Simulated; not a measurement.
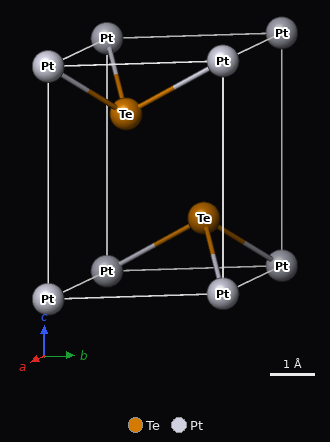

Fig. 1: The structure (ball-and-stick view of the cell of the calculation, seen slightly off an axis). An atom can appear more than once, as a periodic image. Near neighbours in the periodic cell (some may lie outside the picture): Te has 3 Pt at 2.73 Å; Pt has 6 Te at 2.73 Å.

## Single-point calculation of PtTe$_{2}$

- system: PtTe$_{2}$ (3 atoms in the cell)
- method: DFT, PBE, plane waves, PAW, spin-orbit coupling

The structure derives from an entry of the Crystallography Open Database. The run did not end well.

The input:
```yaml
crystal:
  lattice:
    - [4.086399445277, 2.88675338211e-11, 0.0]
    - [-2.043199722663, 3.538925729606, 0.0]
    - [0.0, 0.0, 5.423872494]
  atoms:
    - { symbol: Te, position: [0.3333333333333, 0.6666666666667, 0.2519507711] }
    - { symbol: Te, position: [0.6666666666667, 0.3333333333333, 0.7480492289] }
    - { symbol: Pt, position: [0.0, 0.0, 0.0] }
basis:
  ecutwfc: 420
  ecutrho_ratio: 4
kpoints:
  mp_grid: { grid: [10, 10, 6] }
hamiltonian:
  xc: pbe
scf:
  occupations: { method: gaussian, width: 0.05 }
  mixing: { algorithm: anderson, beta: 0.95, ndim: 1, preconditioner: none }
  max_iter: 75
output:
  forces: true
  stress: true
magnetization:
  noncollinear: true
  spin_orbit: true
```

Run on 4 threads of Arm Neoverse V2, 24 GiB of memory available, shared host.

Run as:
```bash
dft run input.yaml --threads 4 --pin off --max-ram 7168MiB --backend cpu --events-out ev --progress --plain --runs-dir out
```

Output:
```
Engine: dft, aarch64-unknown-linux-gnu
Pseudopotentials: kind: paw_fr
Pseudopotential: Te, paw_fr, valence charge 16, recommended cutoff 420 eV (normal), Te.paw#standard-fr
Pseudopotential: Pt, paw_fr, valence charge 18, recommended cutoff 420 eV (normal), Pt.paw#standard-fr
Functional definition: PBE
  parameter kappa = 0.804
  parameter beta = 0.06672455060314922
  exchange = pbe_x(kappa = kappa, mu = beta*pi^2/3)
  correlation = pbe_c(beta = beta)
non-collinear run that drives no moment, with spin-orbit: no starting moment large enough to seed its density (crystal.atoms[].spin), no starting occupations that ask for one, no magnetisation constraint and no magnetic field, so the semilocal B_xc is pinned to zero
Crystal: 3 atoms, lattice volume = 78.437 Å³
Basis set: ecut = 420 eV, 1555 PW (Γ), exchange–correlation on 60×60×80 points (8 copies of the dense FFT grid, shifted against one another)
Bands: 60, of which v1, the nominal top of the filled ones, is band 50 counted from 1 (49 counted from 0)
Symmetry: 12 space group operations + 12 with time reversal
Magnetic group: BNS 164.86 (UNI 1316), of the structure as read, at distance tolerance 4.3e-5 Å
k-points: 72 of 600
Projection manifold: j_resolved (fully-relativistic pseudo-atomic orbitals)
Non-local potential: Te, projectors of the file, l = 0: 2, l = 1: 4, l = 2: 4, l = 3: 4
Non-local potential: Pt, projectors of the file, l = 0: 3, l = 1: 4, l = 2: 4, l = 3: 2
PAW form: soft (Blöchl's): semilocal exchange-correlation on the pseudo side does not see the compensation charge
PAW one-centre angular grid: Te, 590 points (default); XC on 64 Gauss nodes
PAW one-centre angular grid: Pt, 590 points (default); XC on 64 Gauss nodes
Initial density: superposition of atomic densities (chi_scale 0.1, normalization cell, long waves kept (reshape's long-wave potential 0.01 eV rms))
Initial wavefunctions: pseudopotential atomic-orbital guess
Functional: x = pbe(κ = 0.804, μ = 0.2195149727645171), c = pbe(β = 0.06672455060314922)
SCF iter   1: F=—  HF=-26525.105846 eV  |F-HF|=—  |Δ(HF+E_count)|=         —  Δρ=7.78e-2  dr2=6.39e0  dr2_m=0.00e0 (ungated)  ethr=3.10e-3  |M|=0.00e0 ∫|m|=0.00e0 μB  |m|>n=0.0e0 m-floor=0.0e0 τ_xc=0.0e0  β_m=0.95  ⟨swp⟩=8.5  Hψ=10649  notcnv=0  defer=16
SCF iter   2: F=—  HF=-26538.653287 eV  |F-HF|=—  |Δ(HF+E_count)|=    1.35e1  Δρ=1.91e-1  dr2=5.71e1  dr2_m=0.00e0 (ungated)  ethr=3.10e-3  |M|=0.00e0 ∫|m|=0.00e0 μB  |m|>n=0.0e0 m-floor=0.0e0 τ_xc=0.0e0  β_m=0.95  ⟨swp⟩=4.1  Hψ=5664  notcnv=0  defer=332
SCF iter   3: F=—  HF=-26671.474265 eV  |F-HF|=—  |Δ(HF+E_count)|=    1.33e2  Δρ=5.52e-1  dr2=7.00e2  dr2_m=0.00e0 (ungated)  ethr=3.10e-3  |M|=0.00e0 ∫|m|=0.00e0 μB  |m|>n=0.0e0 m-floor=0.0e0 τ_xc=0.0e0  β_m=0.95  ⟨swp⟩=10.2  Hψ=10873  notcnv=0  defer=276
SCF iter   4: F=—  HF=-27552.480118 eV  |F-HF|=—  |Δ(HF+E_count)|=    8.81e2  Δρ=1.31e0  dr2=3.40e3  dr2_m=0.00e0 (ungated)  ethr=3.10e-3  |M|=0.00e0 ∫|m|=0.00e0 μB  |m|>n=0.0e0 m-floor=0.0e0 τ_xc=0.0e0  β_m=0.95  ⟨swp⟩=22.0  Hψ=37644  notcnv=2  defer=580
SCF iter   5: F=—  HF=-30516.929278 eV  |F-HF|=—  |Δ(HF+E_count)|=    2.96e3  Δρ=2.15e0  dr2=8.59e3  dr2_m=0.00e0 (ungated)  ethr=3.10e-3  |M|=0.00e0 ∫|m|=0.00e0 μB  |m|>n=0.0e0 m-floor=0.0e0 τ_xc=0.0e0  β_m=0.95  ⟨swp⟩=23.3  Hψ=45596  notcnv=0  defer=622
SCF iter   6: F=—  HF=-34758.654461 eV  |F-HF|=—  |Δ(HF+E_count)|=    4.24e3  Δρ=3.44e0  dr2=1.92e4  dr2_m=0.00e0 (ungated)  ethr=3.10e-3  |M|=0.00e0 ∫|m|=0.00e0 μB  |m|>n=0.0e0 m-floor=0.0e0 τ_xc=0.0e0  β_m=0.95  ⟨swp⟩=28.0  Hψ=61915  notcnv=4  defer=502
SCF iter   7: F=—  HF=-41293.479941 eV  |F-HF|=—  |Δ(HF+E_count)|=    6.53e3  Δρ=4.07e0  dr2=2.14e4  dr2_m=0.00e0 (ungated)  ethr=3.10e-3  |M|=0.00e0 ∫|m|=0.00e0 μB  |m|>n=0.0e0 m-floor=0.0e0 τ_xc=0.0e0  β_m=0.95  ⟨swp⟩=26.5  Hψ=67915  notcnv=0  defer=468
SCF iter   8: F=—  HF=-37254.808207 eV  |F-HF|=—  |Δ(HF+E_count)|=    4.04e3  Δρ=4.00e0  dr2=2.11e4  dr2_m=0.00e0 (ungated)  ethr=3.10e-3  |M|=0.00e0 ∫|m|=0.00e0 μB  |m|>n=0.0e0 m-floor=0.0e0 τ_xc=0.0e0  β_m=0.95  ⟨swp⟩=25.2  Hψ=63033  notcnv=0  defer=576
SCF iter   9: F=—  HF=-40946.231596 eV  |F-HF|=—  |Δ(HF+E_count)|=    3.69e3  Δρ=3.99e0  dr2=2.10e4  dr2_m=0.00e0 (ungated)  ethr=3.10e-3  |M|=0.00e0 ∫|m|=0.00e0 μB  |m|>n=0.0e0 m-floor=0.0e0 τ_xc=0.0e0  β_m=0.95  ⟨swp⟩=26.7  Hψ=68683  notcnv=0  defer=486
SCF iter  10: F=—  HF=-37192.088788 eV  |F-HF|=—  |Δ(HF+E_count)|=    3.75e3  Δρ=3.99e0  dr2=2.10e4  dr2_m=0.00e0 (ungated)  ethr=3.10e-3  |M|=0.00e0 ∫|m|=0.00e0 μB  |m|>n=0.0e0 m-floor=0.0e0 τ_xc=0.0e0  β_m=0.95  ⟨swp⟩=24.5  Hψ=62455  notcnv=0  defer=576
```

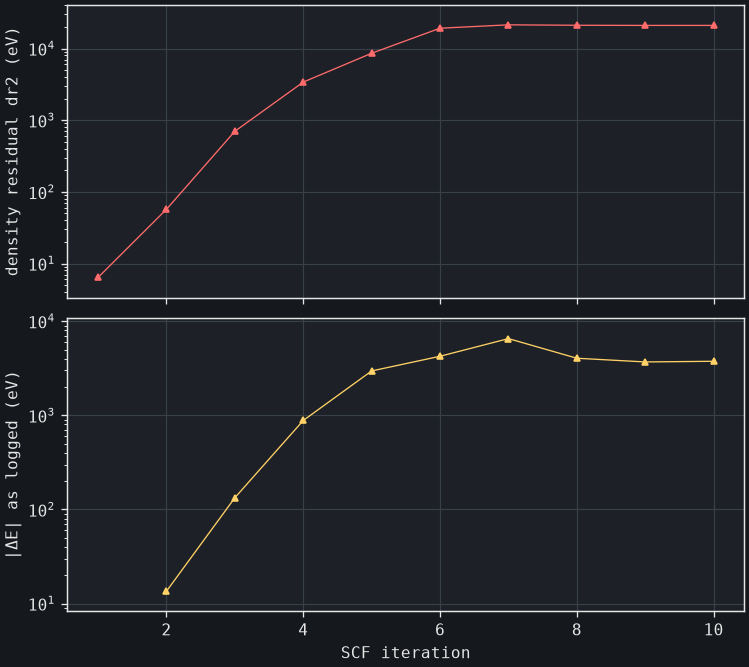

Fig. 2: Convergence of the self-consistent field: density residual dr2 and size of the energy change against the SCF iteration. The run ended after 10 iterations.

Outcome:

```csv
quantity,value
outcome,stopped at the time limit
space group (tolerance 0.01 Å),P-3m1 (164)
wall time,84 s (CPU time 5.5 min)
peak memory,1 GiB
```

Diagnosis:

A setting was made wrong on purpose: mixing far too strong (`scf.mixing`). Undamped mixing lets the charge slosh. The run was cut off by its time limit, so the output is incomplete. The program warns: Warning: RAYON_NUM_THREADS=4 ignored (pool sized by the plan → 4); use --threads N.
